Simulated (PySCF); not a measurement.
# A series of single points on PbS

System: PbS (Fm-3m, 2 atoms in the cell).
Method: Kohn-Sham DFT of a periodic cell in Gaussian orbitals, PBEsol, DZVP-MOLOPT-SR/GTH-PBE, no spin polarisation (PySCF 2.14.0).

The 7 runs differ only in the geometry, by an even scaling of the cell at fixed fractional positions. The structure derives from an entry of the Crystallography Open Database.

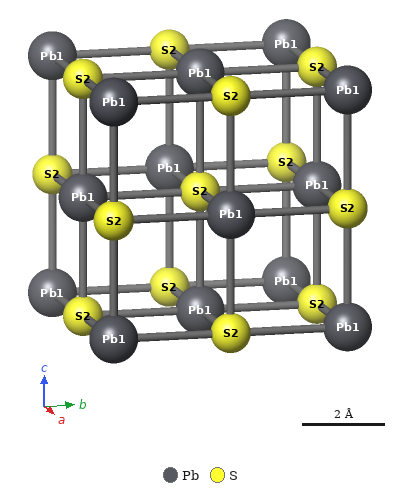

Figure 1. The structure of run 4 (ball-and-stick view of the cell 4 times as large as that of the calculation, set on its symmetry axes, seen slightly off an axis; atoms are numbered from 1 in the order of the input). An atom can appear more than once, as a periodic image.

**Input file of run 4**
```python
import json
import numpy as np
from pyscf.pbc import gto, scf, dft, df

cell = gto.Cell()
cell.basis = {'Pb': 'DZVP-MOLOPT-SR-GTH-q4', 'S': 'DZVP-MOLOPT-SR-GTH-q6'}
cell.pseudo = {'Pb': 'GTH-PBE-q4', 'S': 'GTH-PBE-q6'}
cell.fromfile('PbS.cif')
cell.ke_cutoff = 66  # hartree
cell.exp_to_discard = 0.02
cell.precision = 1e-08
cell.space_group_symmetry = True
cell.symmorphic = False
cell.max_memory = 5880  # MB
cell.verbose = 4
cell.build()

res = {}
kpts = cell.make_kpts([6, 6, 6], space_group_symmetry=True, time_reversal_symmetry=True)
cell.space_group_symmetry = False  # the mesh holds the operations; no search on the supercells of the integral code
mf = dft.KRKS(cell, kpts, xc='pbesol')
mf = mf.multigrid_numint()
mf = mf.smearing(sigma=0.00183747, method='fermi')  # hartree
mf.conv_tol = 1e-07
mf.max_cycle = 60

mf.kernel()
res.update(converged=bool(mf.converged), e_tot=mf.e_tot, nelec=cell.nelectron, nao=cell.nao, mesh=list(map(int, cell.mesh)), a=cell.lattice_vectors().tolist(), coords=cell.atom_coords().tolist(),
           mo_energy=[np.real(x).tolist() for x in mf.mo_energy], mo_occ=[np.real(x).tolist() for x in mf.mo_occ])
res.update(e_free=mf.e_free, e_zero=mf.e_zero)
res.update(kpts=kpts.kpts_scaled_ibz.tolist(), weights=kpts.weights_ibz.tolist())
res['parts'] = {k: float(np.real(v)) for k, v in mf.scf_summary.items() if np.isscalar(v)}
json.dump(res, open('results.json', 'w'))
if not mf.converged:
    raise SystemExit('SCF not converged')

print('levels (eV)')
for i, kp in enumerate(res['kpts'][:40]):
    print('k %7.4f %7.4f %7.4f  ' % tuple(kp), ' '.join('%.3f' % (x * 27.211386) for x in res['mo_energy'][i][:10]))

mf = mf.to_khf()  # unfold to the whole mesh
kpts = mf.kpts
# Mulliken populations
dm, s = np.asarray(mf.make_rdm1()), np.asarray(mf.get_ovlp())
sites = cell.aoslice_by_atom()[:, 2:]
tot = np.einsum('kij,kji->i', dm, s).real / len(kpts)
res['mulliken'] = [cell.atom_charge(i) - tot[a0:a1].sum() for i, (a0, a1) in enumerate(sites)]
print('Mulliken charges', np.round(res['mulliken'], 5))
res['done'] = True
json.dump(res, open('results.json', 'w'))
```

**File PbS.cif of run 4**
```
data_PbS
_cell_length_a 4.19420387
_cell_length_b 4.19420387
_cell_length_c 4.19420387
_cell_angle_alpha 60.00000000
_cell_angle_beta 60.00000000
_cell_angle_gamma 60.00000000
_space_group_name_H-M_alt 'P1'
_space_group_name_Hall 'P 1'
_space_group_IT_number 1
loop_
_space_group_symop_operation_xyz
'x,y,z'
loop_
_atom_site_label
_atom_site_type_symbol
_atom_site_symmetry_multiplicity
_atom_site_Wyckoff_symbol
_atom_site_fract_x
_atom_site_fract_y
_atom_site_fract_z
_atom_site_occupancy
Pb1 Pb 1 a 0.0000000000 0.0000000000 0.0000000000 1
S1 S 1 a 0.5000000000 0.5000000000 0.5000000000 1
```

Command:
```bash
OMP_NUM_THREADS=4 python -u run.py > log
```

Lattice vectors (Å) and fractional positions of run 4:
```
   0.000000    2.965750    2.965750
   2.965750    0.000000    2.965750
   2.965750    2.965750    0.000000
Pb  0.000000  0.000000  0.000000
S   0.500000  0.500000  0.500000
```

Run 3 has the same physical settings and fractional positions; its lattice vectors (Å) are:
```
   0.000000    2.945845    2.945845
   2.945845    0.000000    2.945845
   2.945845    2.945845    0.000000
```

**Results, with one run withheld**

```tsv
run	volume per atom (Å³)	free energy per atom, from the lowest run given (meV)	gap on the mesh (eV)
1	24.521	26.70	0.00
2	25.042	13.48	0.09
3	25.564	?	?
4	26.086	0.49	0.24
5	26.607	0.00	0.30
6	27.129	3.05	0.36
7	27.651	9.30	0.42
```

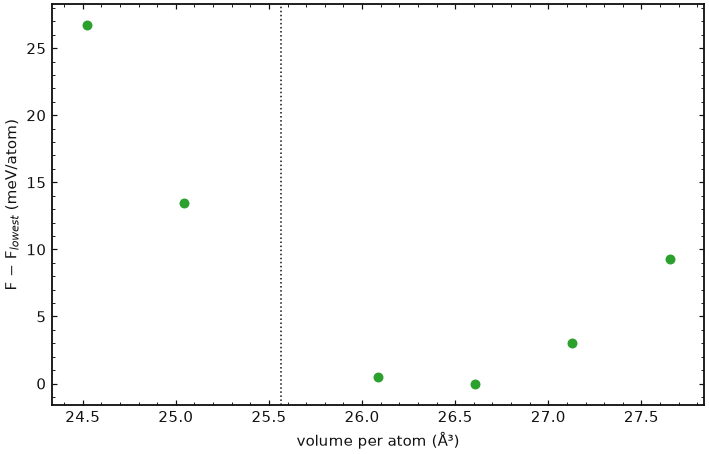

Figure 2. Free energy per atom of the runs given; the dotted line marks run 3.

Fit the runs given and predict run 3.

A cubic polynomial in V^(−2/3) (the Birch–Murnaghan form), fitted to the 6 runs given, misses them by at most 0.01 meV per atom. With x = V^(−2/3) − 0.11355 Å⁻², it reads F = 0.29332 + 1329.5 x + 8.2455e+05 x² − 1.463e+06 x³ (meV per atom). At run 3 it gives 4.86 meV per atom, and the run itself gives 4.87. The fit has its minimum at 26.415 Å³ per atom, where V d²F/dV² gives 56.8 GPa: the bulk modulus at this level, since symmetry fixes the shape and the positions. The gap on the mesh goes, without turning, from 0.00 eV in run 1 to 0.42 eV in run 7; run 3 has 0.16 eV. These are gaps of this functional on this mesh, which can miss the band edges; they aren't the measured gap.

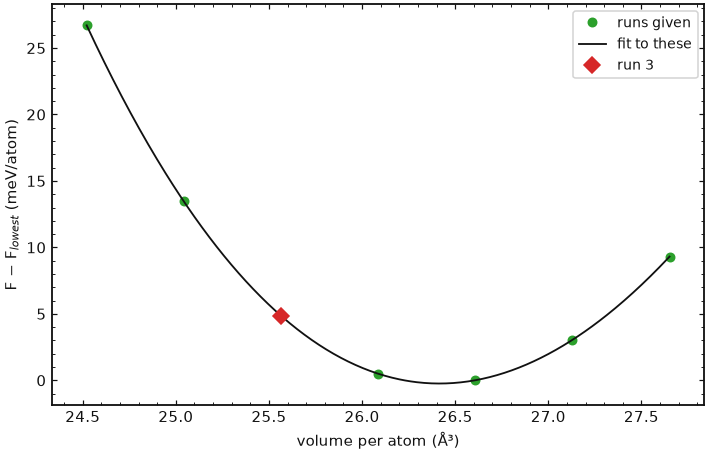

Figure 3. The fit and the withheld run.

**Output, shortened to warnings, some set-up lines, iterations and results (run 3)**
```
k-points in IBZ                         weights
[...]
cycle= 1 E= -13.7202174028485  delta_E= -0.298  |g|= 1.36  |ddm|= 10.2
cycle= 2 E= -13.640352658369  delta_E= 0.0799  |g|= 2.03  |ddm|= 7.78
cycle= 3 E= -13.789762253327  delta_E= -0.149  |g|= 0.0574  |ddm|= 3.83
cycle= 4 E= -13.7898837711343  delta_E= -0.000122  |g|= 0.00519  |ddm|= 0.299
cycle= 5 E= -13.7898854426398  delta_E= -1.67e-06  |g|= 0.000172  |ddm|= 0.0158
cycle= 6 E= -13.7898854657282  delta_E= -2.31e-08  |g|= 2.36e-05  |ddm|= 0.000518
    sigma = 0.00183747  Optimized mu = 0.215667332578  entropy = 0.0328680963885
nelec by numeric integration = 10.000000000000016
    Total E(T) = -13.789885474733  Free energy = -13.789945868874  E0 = -13.7899156718035
Extra cycle  E= -13.789885474733  delta_E= -9e-09  |g|= 3.86e-05  |ddm|= 0.000211
converged SCF energy = -13.789885474733
levels (eV)
k  0.0000  0.0000  0.0000   -7.981 -0.225 3.501 3.501 3.501 11.052 11.052 11.052 12.559 12.559
k  0.5000  0.5000  0.0000   -6.425 -1.464 0.222 2.118 2.118 9.304 11.411 11.549 11.549 17.123
k  0.5000  0.5000  0.5000   -6.668 -3.282 3.782 3.782 5.787 5.951 7.581 7.581 14.681 18.977
k  0.6667  0.6667 -0.0000   -6.904 -1.737 2.280 2.429 2.429 9.480 9.786 11.066 11.066 16.435
k  0.6667  0.6667  0.3333   -6.422 -2.610 0.973 2.951 3.660 8.401 9.103 10.587 13.366 16.963
k  0.6667  0.6667  0.6667   -7.123 -2.493 3.686 3.686 4.956 7.166 8.189 8.189 13.742 15.597
k  0.8333  0.5000  0.3333   -6.353 -2.115 0.602 1.522 3.835 8.856 9.973 10.951 12.803 16.842
k  0.8333  0.5000  0.5000   -6.503 -2.093 0.984 2.422 2.728 9.396 10.477 10.558 11.534 18.260
k  0.8333  0.6667  0.3333   -6.422 -2.622 1.501 1.784 4.645 7.491 9.904 10.289 14.372 14.612
k  0.8333  0.6667  0.5000   -6.715 -2.378 1.863 2.403 4.182 8.015 9.478 9.972 12.817 17.559
k  0.8333  0.8333 -0.0000   -7.674 -1.058 3.117 3.117 4.604 7.965 10.635 10.635 11.250 14.844
k  0.8333  0.8333  0.1667   -7.182 -1.986 2.960 2.982 4.218 7.695 9.525 9.796 11.783 16.366
k  0.8333  0.8333  0.3333   -6.625 -2.939 2.539 3.204 4.226 7.461 8.598 9.286 13.524 16.995
k  0.8333  0.8333  0.5000   -6.768 -2.770 2.230 3.690 4.987 6.847 7.953 9.677 14.503 15.861
k  0.8333  0.8333  0.6667   -7.378 -1.802 2.650 3.885 4.979 7.416 8.352 9.963 13.723 13.833
k  0.8333  0.8333  0.8333   -7.750 -1.040 3.549 3.549 4.068 9.149 9.721 9.721 12.969 13.381
Mulliken charges [ 0.41872 -0.41872]
```

Notes: Spin–orbit coupling is left out, which matters for Pb.

Cost: 7 timed runs behind this (inputs of 2 atoms) took 36 to 42 s of wall time each (median 41 s), on 4 threads of Intel Xeon Platinum 8259CL (Skylake/Cascade Lake). The hosts were shared with other jobs.
